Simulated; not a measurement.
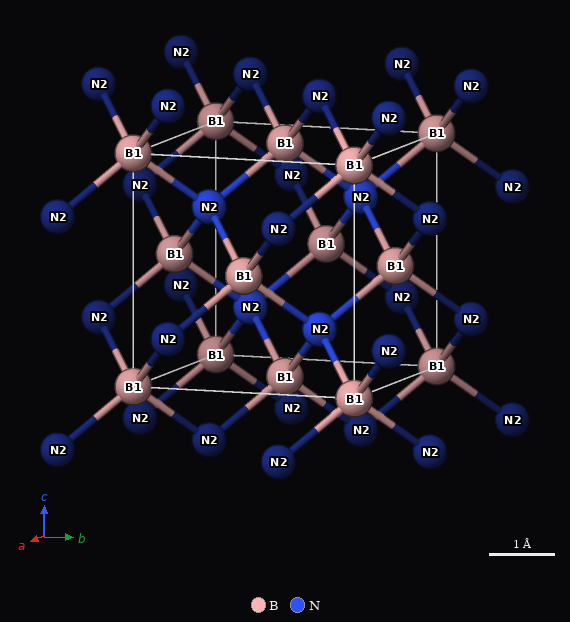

Figure 1. The structure as given in the input (ball-and-stick view of the cell 4 times as large as that of the calculation, set on its symmetry axes, seen slightly off an axis; neighbours outside the cell are drawn fainter; atoms are numbered from 1 in the order of the input). An atom can appear more than once, as a periodic image.

# BN: a failed or faulty run and its cure

System: BN (F-43m, 2 atoms in the cell).
Method of run A: DFT, r2SCAN, plane waves, PAW, no spin polarisation.

The structure derives from a Materials Project entry. Some settings of this run were made unusual or wrong on purpose. Text and figures count atoms from 1; the logs count them from 0 in places.

## Input file, run A
```yaml
crystal:
  lattice:
    - [0.0, 1.8226843608, 1.8226843608]
    - [1.8226843608, 0.0, 1.8226843608]
    - [1.8226843608, 1.8226843608, 0.0]
  atoms:
    - { symbol: B, position: [0.0, 0.0, 0.0] }
    - { symbol: "N", position: [0.75, 0.75, 0.75] }
basis:
  ecutwfc: 500
  ecutrho_ratio: 1
kpoints:
  mp_grid: { grid: [12, 12, 12] }
hamiltonian:
  xc: r2scan
scf:
  occupations: { method: gaussian, width: 0.02 }
  max_iter: 75
output:
  forces: true
  eigenvalues: true
  stress: true
```

Launched with:
```bash
dft run input.yaml --threads 1 --pin off --max-ram 2560MiB --backend cpu --events-out ev --progress --plain --runs-dir out
```

Hardware: 1 thread of Arm Neoverse V1, 24 GiB of memory available, shared host.

## Output, shortened to warnings, some set-up lines, iterations and results (run A)
```
Warning: basis.ecutrho_ratio = 1 (ecutrho = 500 eV) is below the records' recommended 2000 eV
Basis set: ecut = 500 eV, 331 PW (Γ), exchange–correlation on 64×64×64 points (64 copies of the dense FFT grid, shifted against one another)
Symmetry: 24 space group operations
k-points: 72 of 1728 (time reversal used)
Initial density: superposition of atomic densities (neutral atoms: chi_scale 0, normalization atom), corrected by the library's trained network
[...]
SCF iter   1: F=—  HF=-543.995621 eV  |F-HF|=—  |Δ(HF+E_count)|=         —  Δρ=1.28e-2  dr2=1.63e-2  dr2_τ=3.24e-1  ethr=1.77e-3  ⟨swp⟩=4.8  Hψ=3918  notcnv=0
SCF iter   2: F=—  HF=-544.079133 eV  |F-HF|=—  |Δ(HF+E_count)|=   8.35e-2  Δρ=6.15e-3  dr2=1.63e-3  dr2_τ=3.60e-4  ethr=2.03e-4  ⟨swp⟩=2.1  Hψ=1734  notcnv=0
SCF iter   3: F=—  HF=-544.079529 eV  |F-HF|=—  |Δ(HF+E_count)|=   3.96e-4  Δρ=2.15e-3  dr2=2.00e-4  dr2_τ=1.13e-5  ethr=2.03e-5  ⟨swp⟩=3.0  Hψ=1080  notcnv=0
SCF iter   4: F=—  HF=-544.079606 eV  |F-HF|=—  |Δ(HF+E_count)|=   7.68e-5  Δρ=1.89e-4  dr2=2.28e-6  dr2_τ=1.45e-7  ethr=2.50e-6  ⟨swp⟩=3.0  Hψ=1053  notcnv=0
SCF iter   5: F=—  HF=-544.079606 eV  |F-HF|=—  |Δ(HF+E_count)|=   2.32e-7  Δρ=6.51e-5  dr2=4.24e-7  dr2_τ=2.75e-8  ethr=2.85e-8  ⟨swp⟩=2.7  Hψ=883  notcnv=0
SCF iter   6: F=-544.079606 eV  HF=-544.079606 eV  |F-HF|=7.68e-10  |Δ(HF+E_count)|=   4.70e-8  Δρ=6.00e-6  dr2=2.18e-9  dr2_τ=4.31e-10  ethr=1.25e-9  ⟨swp⟩=5.0  Hψ=2880  …
SCF 1 converged in 6 iterations: F = -544.079606 eV  dr2 = 2.18e-9
SCF converged after 6 iterations
Free energy (F): -544.079606 eV
Harris-Foulkes:  -544.079606 eV  (|F-HF|=7.68e-10)
Internal energy: -544.079606 eV  (E = F + TS)
E sigma→0 (E₀):  -544.079606 eV
Fermi energy:    13.089537 eV
--- Per-component energies (eV) ---
  E_band       = 19.804527
  E_kinetic    = 184.329654
  E_local      = -177.853756  (includes V_loc(G=0)·N_el)
  E_nonlocal   = 55.814754
  E_hartree    = 50.351539
  E_xc         = -91.910293
  E_vxc        = -127.088280  (∫ρ·V_xc dr)
  E_paw        = -209.385368  (= ΣΔE_a)
  E_vpaw       = -23.048020  (= ΣTr[D̂ρ^β])
  E_aug_tail   = 0.020900  (compensation charges beyond the density's cutoff)
  E_vtau       = 6.926711  (kinetic-family band-sum trace: ∫τ·v_τ [+ j·A + Jᵃ·Aᵃ] dr)
  E_ewald      = -355.399030
  E_core_change = -0.048007  (= ΣΔE_core)
  E_smearing   = -0.000000  (= −TS)
  E_closure    = -0.000000  (closes the sum)
  Σ components = -544.079606   (vs F -544.079606, Δ=0.00e0)
--- Forces (eV/Å), atoms counted from 1 ---
  atom   1  B     -0.00000000     0.00000000     0.00000000
  atom   2  N      0.00000000     0.00000000    -0.00000000
  max |Σ_I F_I| component: 5.18e-16 eV/Å
--- Stress (GPa, compression-positive) ---
       -9.562364      -0.000000      -0.000000
        0.000000      -9.562364       0.000000
        0.000000       0.000000      -9.562364
  P = ⅓ Tr σ = -9.5624 GPa (-95.624 kbar)
settings of this run that can trade accuracy for cost: basis.ecutrho_ratio < 4. Do not mix this run's numbers with those of runs without the same settings; the input reference describes each key
```

What went wrong, and how is the input to be mended?

Answer. This input holds a deliberate fault: a density cutoff below the usual four times the waves' (`basis.ecutrho_ratio`). The density grid cannot represent the products of the waves. The program still converged; that alone doesn't make its numbers results for the intended system. Warnings of the run: the cutoff is below the recommended one.

A run of the same system that converges differs from this input as follows (lines with − go, lines with + come):
```diff
-  ecutrho_ratio: 1
-  max_iter: 75
```

## Output, shortened to warnings, some set-up lines, iterations and results (run B)
```
Basis set: ecut = 500 eV, 331 PW (Γ), exchange–correlation on 80×80×80 points (64 copies of the dense FFT grid, shifted against one another)
Symmetry: 24 space group operations
k-points: 72 of 1728 (time reversal used)
Initial density: superposition of atomic densities (neutral atoms: chi_scale 0, normalization atom), corrected by the library's trained network
[...]
SCF iter   1: F=—  HF=-543.906167 eV  |F-HF|=—  |Δ(HF+E_count)|=         —  Δρ=1.18e-2  dr2=1.32e-2  dr2_τ=3.04e-1  ethr=1.77e-3  ⟨swp⟩=4.8  Hψ=3915  notcnv=0
SCF iter   2: F=—  HF=-543.994047 eV  |F-HF|=—  |Δ(HF+E_count)|=   8.79e-2  Δρ=6.41e-3  dr2=1.78e-3  dr2_τ=2.63e-4  ethr=1.65e-4  ⟨swp⟩=2.0  Hψ=1729  notcnv=0
SCF iter   3: F=—  HF=-543.994311 eV  |F-HF|=—  |Δ(HF+E_count)|=   2.64e-4  Δρ=1.84e-3  dr2=1.53e-4  dr2_τ=3.10e-5  ethr=2.22e-5  ⟨swp⟩=2.6  Hψ=947  notcnv=0
SCF iter   4: F=—  HF=-543.994329 eV  |F-HF|=—  |Δ(HF+E_count)|=   1.88e-5  Δρ=1.86e-4  dr2=2.53e-6  dr2_τ=2.39e-7  ethr=1.92e-6  ⟨swp⟩=2.0  Hψ=863  notcnv=0
SCF iter   5: F=—  HF=-543.994329 eV  |F-HF|=—  |Δ(HF+E_count)|=   8.63e-8  Δρ=6.98e-5  dr2=4.71e-7  dr2_τ=2.06e-8  ethr=3.16e-8  ⟨swp⟩=2.6  Hψ=853  notcnv=0
SCF iter   6: F=-543.994329 eV  HF=-543.994329 eV  |F-HF|=2.99e-9  |Δ(HF+E_count)|=   3.35e-8  Δρ=1.25e-5  dr2=1.40e-8  dr2_τ=3.46e-10  ethr=1.25e-9  ⟨swp⟩=5.0  Hψ=2880  …
SCF 1 converged in 6 iterations: F = -543.994329 eV  dr2 = 1.40e-8
SCF converged after 6 iterations
Free energy (F): -543.994329 eV
Harris-Foulkes:  -543.994329 eV  (|F-HF|=2.99e-9)
Internal energy: -543.994329 eV  (E = F + TS)
E sigma→0 (E₀):  -543.994329 eV
Fermi energy:    13.091801 eV
--- Per-component energies (eV) ---
  E_band       = 19.764269
  E_kinetic    = 184.395024
  E_local      = -177.622842  (includes V_loc(G=0)·N_el)
  E_nonlocal   = 55.628647
  E_hartree    = 50.275601
  E_xc         = -91.926548
  E_vxc        = -127.218687  (∫ρ·V_xc dr)
  E_paw        = -209.297195  (= ΣΔE_a)
  E_vpaw       = -22.946169  (= ΣTr[D̂ρ^β])
  E_aug_tail   = 0.000021  (compensation charges beyond the density's cutoff)
  E_vtau       = 6.978415  (kinetic-family band-sum trace: ∫τ·v_τ [+ j·A + Jᵃ·Aᵃ] dr)
  E_ewald      = -355.399030
  E_core_change = -0.048007  (= ΣΔE_core)
  E_smearing   = -0.000000  (= −TS)
  E_closure    = -0.000000  (closes the sum)
  Σ components = -543.994329   (vs F -543.994329, Δ=0.00e0)
--- Forces (eV/Å), atoms counted from 1 ---
  atom   1  B     -0.00000000     0.00000000    -0.00000000
  atom   2  N      0.00000000    -0.00000000    -0.00000000
  max |Σ_I F_I| component: 6.57e-16 eV/Å
--- Stress (GPa, compression-positive) ---
      -10.943506      -0.000000      -0.000000
        0.000000     -10.943506       0.000000
        0.000000       0.000000     -10.943506
  P = ⅓ Tr σ = -10.9435 GPa (-109.435 kbar)
```

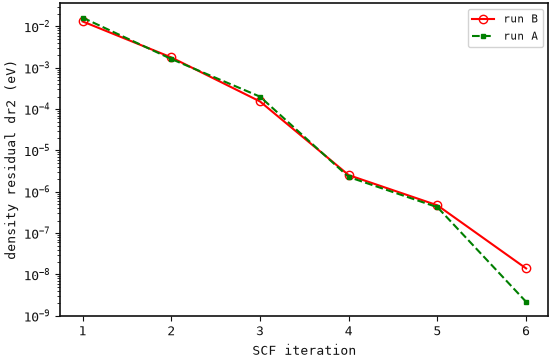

Figure 2. Convergence of the two runs: density residual dr2 against the SCF iteration. Run B takes 6 iterations in all, and run A takes 6.

## The two runs side by side

| quantity | run A | run B |
| --- | --- | --- |
| outcome | converged | converged |
| free energy per atom (eV) | −272.0398 | −271.9972 |
| gap on the mesh (eV) | 4.99 | 4.96 |
| pressure (GPa) | −9.56 | −10.94 |
| largest force (eV/Å) | 0.000 | 0.000 |
| SCF iterations | 6 | 6 |
| irreducible k-points | 72 | 72 |
| plane waves at Γ | 331 | 331 |
| wall time (shared host) | 1.8 s | 1.9 s |

The free energy of run B is 42.6 meV per atom higher, which comes mainly from the change of cutoff or grids; a solver setting shouldn't move a converged energy. The pressure goes from −9.56 to −10.94 GPa. The number of SCF iterations is the same.

Notes on run B: The cell is under a tension of 10.9 GPa at this level, so it is not at its volume of zero pressure.
